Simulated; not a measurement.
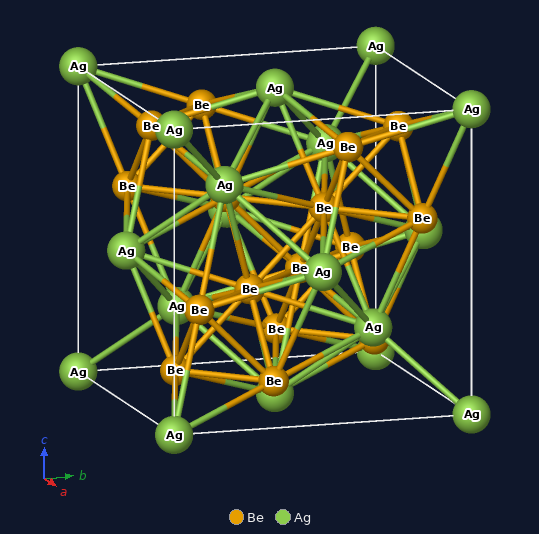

The image is a ball-and-stick drawing of a crystal, viewed slightly off an axis. One conventional unit cell is outlined, and atoms on its boundary appear in each equivalent place.

Be2Ag, cubic Laves phase (C15, MgCu₂ type), space group Fd-3m (No. 227), a = 6.408 Å, b = 6.408 Å, c = 6.408 Å, α = 90.00°, β = 90.00°, γ = 90.00°. It goes back to a structure as deposited in the Crystallography Open Database. Earlier steps of the study may have refined or changed the cell and positions. It was run through an electronic-structure code as a DFT input.

This one geometry was computed with an electronic-structure code (DFT, plane waves, PAW) at four levels of theory: PBE with spin-orbit coupling, r2SCAN, PBEsol and PBE.

Question: Which level gives the highest pressure at this volume, and what does that say about its equilibrium volume?

Answer: Highest: PBE with spin-orbit coupling (-0.1 GPa) and PBE (0.0 GPa), which points to the largest equilibrium volume. Lowest, with the smallest volume: PBEsol (-4.1 GPa). Levels within 0.5 GPa of each other can't be told apart.

Question: How does the band gap change with the level of theory?

Answer: All levels give a metal.

Question: Collect the results in a table.

Answer:
| level | cutoff (eV) | k-mesh of the run's cell | gap (eV) | pressure (GPa) |
| --- | --- | --- | --- | --- |
| PBE with spin-orbit coupling | 420 | 10×10×10 | metal | -0.1 |
| r2SCAN | 500 | 10×10×10 | metal | -1.7 |
| PBEsol | 420 | 10×10×10 | metal | -4.1 |
| PBE | 420 | 10×10×10 | metal | 0.0 |

Gaps are taken on the k-mesh or band path of each run.

Wall times with 6 atoms in the input: PBE single point with spin-orbit coupling, 1.7 min; r2SCAN single point, 2.3 min; PBEsol single point, 2.5 min; PBE single point, 2.9 min. They ran on one thread of Arm Neoverse V1. Launch command: `dft run input.yaml --threads 1 --pin off --max-ram 2560MiB --backend cpu --events-out ev --progress --plain --runs-dir out`. The times give a sense of scale, and aren't a controlled comparison. The hosts were shared, and the program was a development build.
